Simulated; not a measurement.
# Calculations on SiNi$_{2}$

Part 1: Relaxation

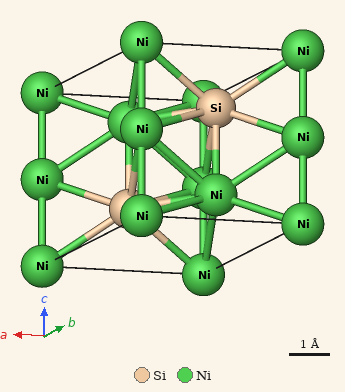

A crystal of SiNi$_{2}$ (set up in P6_3/mmc), before the relaxation. The picture is a ball-and-stick view of the cell of the calculation, seen from a free direction.

Case: biaxial strain in the a-b plane of +6.0 %; c and atoms relaxed.

All numbers below come from DFT r2SCAN, scalar-relativistic, plane waves, PAW.

Input
```yaml
crystal:
  lattice:
    - [4.1017182334, 0.0, 0.0]
    - [-2.0508591167, 3.5521921893, 0.0]
    - [0.0, 0.0, 4.7494459346]
  atoms:
    - { symbol: Si, position: [0.3333333333, 0.6666666667, 0.75] }
    - { symbol: Si, position: [0.6666666667, 0.3333333333, 0.25] }
    - { symbol: Ni, position: [0.0, 0.0, 0.0] }
    - { symbol: Ni, position: [0.0, 0.0, 0.5] }
    - { symbol: Ni, position: [0.3333333333, 0.6666666667, 0.25] }
    - { symbol: Ni, position: [0.6666666667, 0.3333333333, 0.75] }
basis:
  ecutwfc: 500
kpoints:
  mp_grid: { grid: [12, 12, 8] }
hamiltonian:
  xc: r2scan
scf:
  occupations: { method: gaussian, width: 0.1 }
output:
  forces: true
  stress: true
  eigenvalues: true
relax:
  adjacent_minimum: "off"
  f_tol: 0.008
  max_steps: 40
  cell: { stress_tol: 0.015, fix: [a, b, gamma] }
```

Run as
```bash
dft run input.yaml --threads 1 --pin off --max-ram 2560MiB --backend cpu --events-out ev --progress --plain --runs-dir out
```

Predict the outcome.

The atoms keep their places relative to the cell (all moves are under 0.005 Å). The volume changes by +0.7 %, with a = b unchanged at 4.102 Å, c 4.749 → 4.780 Å (+0.7 %). Some distances before and after: Ni3–Ni4 2.375 → 2.390 Å, Si1–Ni5 2.375 → 2.390 Å. The space group stays P6_3/mmc (No. 194). Over 3 accepted moves (4 points after the start) the energy falls by 0.6 meV per atom. All forces vanish by symmetry, so only the cell relaxes. Pressure: −14.78 GPa at the start and −15.93 GPa at the end. The SCF was repeated once at an unchanged geometry on a basis and grid sized afresh for the cell, which shifted the energy by 0.1 meV per atom at most.

Step by step:

```csv
step,"E − E(0), meV/atom","pressure, GPa","volume, Å³/atom",note
0,0.00,-14.78,11.533,
1,-0.43,-15.33,11.569,
2,-0.57,-15.92,11.607,
3,-0.57,-15.94,11.609,
4,-0.64,-15.93,11.609,"same geometry, new basis"
```

Limits of the set-up: an element that often carries a moment was run without spin polarisation.

Part 2: Relaxation

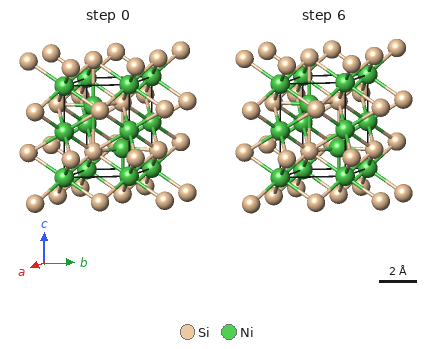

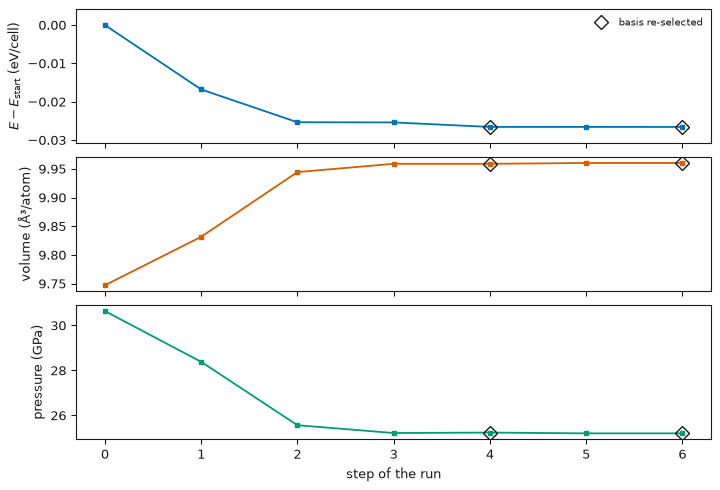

First and last geometry of a relaxation of a crystal of SiNi₂ (set up in P6_3/mmc), with the history of the run. Style: ball-and-stick. Shown: the cell of the calculation, slightly off an axis.

Case: biaxial strain in the a-b plane of -6.0 %; c and atoms relaxed.

The calculation used DFT r2SCAN, scalar-relativistic, plane waves, PAW.

Input file:
```yaml
crystal:
  lattice:
    - [3.637372773, 0.0, 0.0]
    - [-1.8186863865, 3.1500572245, 0.0]
    - [0.0, 0.0, 5.1041763364]
  atoms:
    - { symbol: Si, position: [0.3333333333, 0.6666666667, 0.75] }
    - { symbol: Si, position: [0.6666666667, 0.3333333333, 0.25] }
    - { symbol: Ni, position: [0.0, 0.0, 0.0] }
    - { symbol: Ni, position: [0.0, 0.0, 0.5] }
    - { symbol: Ni, position: [0.3333333333, 0.6666666667, 0.25] }
    - { symbol: Ni, position: [0.6666666667, 0.3333333333, 0.75] }
basis:
  ecutwfc: 500
kpoints:
  mp_grid: { grid: [12, 12, 8] }
hamiltonian:
  xc: r2scan
scf:
  occupations: { method: gaussian, width: 0.1 }
output:
  forces: true
  stress: true
  eigenvalues: true
relax:
  adjacent_minimum: "off"
  f_tol: 0.008
  max_steps: 40
  cell: { stress_tol: 0.015, fix: [a, b, gamma] }
```

Run as
```bash
dft run input.yaml --threads 1 --pin off --max-ram 2560MiB --backend cpu --events-out ev --progress --plain --runs-dir out
```

Question: What do the curves and the structures tell?

Answer: It converged. After 4 accepted moves (6 points after the start) the energy has fallen by 26.6 meV per cell of the calculation. All forces vanish by symmetry, so only the cell relaxes. Pressure: 30.64 GPa at the start and 25.20 GPa at the end. At 2 points the geometry stayed and the basis and grid were re-selected for the new cell (energy shift of 1.2 meV per cell of the calculation at most each time). No atom moves by more than 0.005 Å relative to the cell. The volume changes by +2.2 %, with a = b unchanged at 3.637 Å, c 5.104 → 5.216 Å (+2.2 %). Some distances before and after: Si1–Ni5 2.552 → 2.608 Å, Ni3–Ni5 2.457 → 2.472 Å, Si1–Ni3 2.457 → 2.472 Å. The space group stays P6_3/mmc (No. 194).

| step | E − E(0), meV/atom | pressure, GPa | volume, Å³/atom | note |
| --- | --- | --- | --- | --- |
| 0 | 0.00 | 30.64 | 9.747 |  |
| 1 | -2.80 | 28.39 | 9.832 |  |
| 2 | -4.22 | 25.57 | 9.944 |  |
| 3 | -4.23 | 25.22 | 9.959 |  |
| 4 | -4.43 | 25.24 | 9.959 | same geometry, new basis |
| 5 | -4.43 | 25.20 | 9.960 |  |
| 6 | -4.43 | 25.20 | 9.960 | same geometry, new basis |

Limits of the set-up: an element that often carries a moment was run without spin polarisation.

Part 3: A change

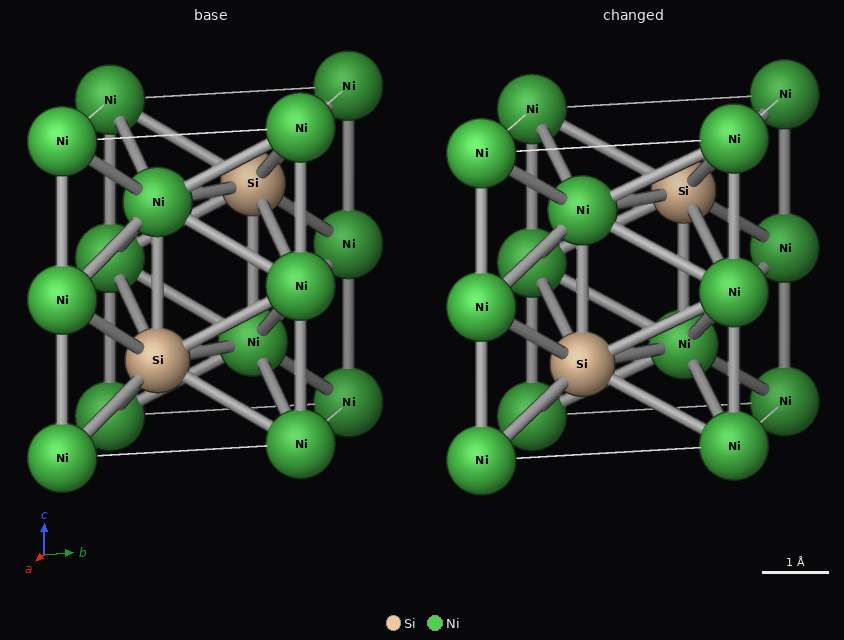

Left: solid SiNi$_{2}$ (set up in P6_3/mmc). Right: the same structure after one change, at the same scale. The picture is a ball-and-stick view of the cell of the calculation, seen slightly off an axis.

Computed with an electronic-structure code, DFT r2SCAN, scalar-relativistic, plane waves, PAW. Set-up: plane-wave cutoff 500 eV; k-point mesh 12 × 12 × 8; occupations gaussian; smearing width 0.1 eV; no spin polarisation.

Q: What was changed?

A: Biaxial strain in the a–b plane, +6.0 %, is applied. The c axis and the atoms are relaxed.

Q: How do the computed properties respond?

A: Cell: a = b 3.870 → 4.102 Å (+6.0 %), c 4.927 → 4.780 Å (−3.0 %). Volume +9.0 %. The atoms keep their places relative to the cell (all moves are under 0.005 Å). Near-neighbour distances before and after: Ni–Si 2.234 → 2.368 Å, Ni–Si 2.551 → 2.653 Å, Ni–Ni 2.551 → 2.653 Å, Ni–Si 2.463 → 2.390 Å. The space group stays P6_3/mmc (No. 194). Energy change: +107 meV per atom. Pressure: 0.0 GPa before, −15.9 GPa after. The principal stresses (compression positive) are 0.0 GPa along c and −23.9 GPa across it.

Limits of the set-up: an element that often carries a moment was run without spin polarisation.

Part 4: Series

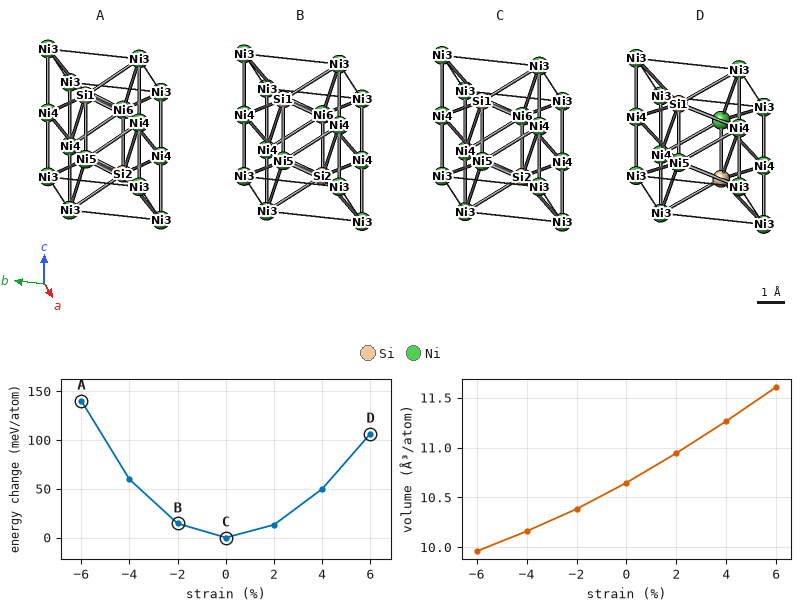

Members of a series of calculations on a crystal of SiNi$_{2}$ (set up in P6_3/mmc), marked on the first curve. Style: ball-and-stick. Shown: the cell of the calculation, from a free direction.

These are results of DFT r2SCAN, scalar-relativistic, plane waves, PAW, not measurements. Set-up: plane-wave cutoff 500 eV; k-point mesh 12 × 12 × 8; occupations gaussian; smearing width 0.1 eV; no spin polarisation.

### Describe the series.

Biaxial strain in the a–b plane, c and atoms relaxed. A (strain −6.0 %): energy change 140 meV/atom, volume 9.96 Å³ per atom. B (strain −2.0 %): energy change 14.4 meV/atom, volume 10.38 Å³ per atom. C (strain 0.0 %): energy change 0.0 meV/atom, volume 10.65 Å³ per atom. D (strain 6.0 %): energy change 107 meV/atom, volume 11.61 Å³ per atom. The rest compares A with D. Cell: a = b 3.637 → 4.102 Å (+12.8 %), c 5.216 → 4.780 Å (−8.3 %). Volume +16.5 %. Near-neighbour distances before and after: Ni–Si 2.100 → 2.368 Å, Ni–Ni 2.608 → 2.390 Å, Ni–Si 2.608 → 2.390 Å.

Limits of the set-up: an element that often carries a moment was run without spin polarisation.

Wall times with 6 atoms in the input, where recorded: r2SCAN single point, 52 s on one thread of Arm Neoverse V2; r2SCAN cell relaxation (6 runs), 71 s to 2.5 min each on one thread of Intel Xeon Platinum 8488C (Sapphire Rapids). Each time covers all that its run computed. The hosts were shared, and the program was a development build.
